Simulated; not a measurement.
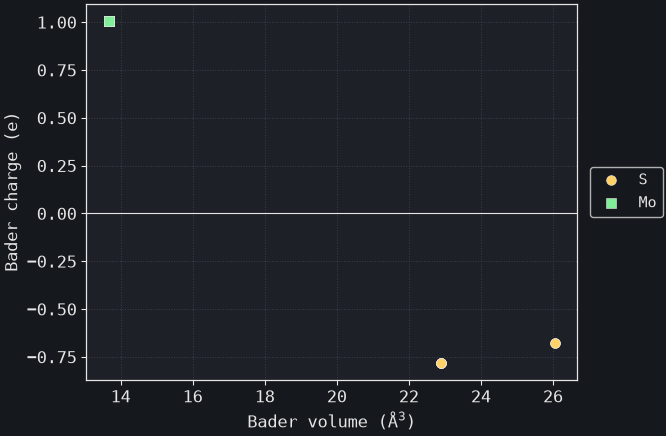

Bader charges of the atoms (positive: electrons lost), against the volumes of their basins.

System: Mo₃S₄, space group R-3, 14 atoms in the cell, a database entry, rescaled.

```xyz
14
Lattice="4.6337 2.6753 3.6533 -4.6337 2.6753 3.6533 0.0000 -5.3506 3.6533" Properties=species:S:1:pos:R:3 pbc="T T T"
Mo   -0.8925   -1.2906    4.2699
Mo    1.5639   -0.1276    4.2699
Mo   -0.6714    1.4182    4.2699
Mo    0.8925    1.2906    6.6899
Mo   -1.5639    0.1276    6.6899
Mo    0.6714   -1.4182    6.6899
S     0.0000    0.0000    2.3795
S     0.0000    0.0000    8.5803
S     1.1821   -2.5546    4.5867
S     1.6213    2.3010    4.5867
S    -2.8034    0.2536    4.5867
S    -1.1821    2.5546    6.3731
S    -1.6213   -2.3010    6.3731
S     2.8034   -0.2536    6.3731
```

Level of theory: DFT with PBE, PAW plane waves, no spin polarisation, 5×5×5 k mesh.

**Which way does charge flow, and how much?**

The Bader charges are Mo +1.01 e and S from −0.78 to −0.68 e. Electrons move from Mo to S, 6.0 e a cell.

**Which atoms take the most room?**

S has the largest basins, 23.7 Å³ on average, and Mo the smallest, 13.7 Å³.

The atoms aren't at rest in this cell (largest force 0.7 eV/Å), so the relaxed material can differ.

Cost: the run behind this (14 atoms in its input) needed 3.2 min on one thread (processor not recorded). The program was a development build.
